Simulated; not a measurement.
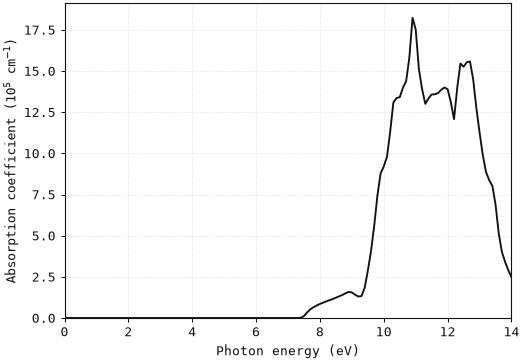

Optical absorption coefficient from interband transitions, 12×12×12 mesh, 0.1 eV broadening.

Structure: CaF₂, space group Fm-3m, 3 atoms in the cell.

Computed with an electronic-structure code: DFT PBEsol, scalar-relativistic, plane waves, PAW, no spin polarisation, 8×8×8 k mesh, 420 eV cutoff, Gaussian smearing of 0.01 eV.

Question: Where does absorption set in?

Answer: The smallest direct gap is 7.51 eV; the absorption coefficient reaches a twentieth of its peak at about 8.1 eV.

Question: Does it absorb visible light at this level?

Answer: It doesn't absorb visible light: direct transitions start above 3.2 eV, in the ultraviolet.

Question: Is the response isotropic?

Answer: All three diagonal components agree, so the response is isotropic.

Question: Where are the main peaks of the absorption coefficient?

Answer: The most prominent peaks of the absorption coefficient lie at 10.9 eV (18) and 12.7 eV (16), heights in 10⁵ cm⁻¹.

Independent particles: no excitons or local fields.

The PBEsol single point behind this (3 atoms in its input) took 15 s of wall time on one thread of Arm Neoverse V1, with a peak memory of 0.64 GiB. Command: `dft run input.yaml --threads 1 --pin off --max-ram 3072MiB --backend cpu --events-out ev --progress --plain --runs-dir out`. The host was shared, and the program was a development build.
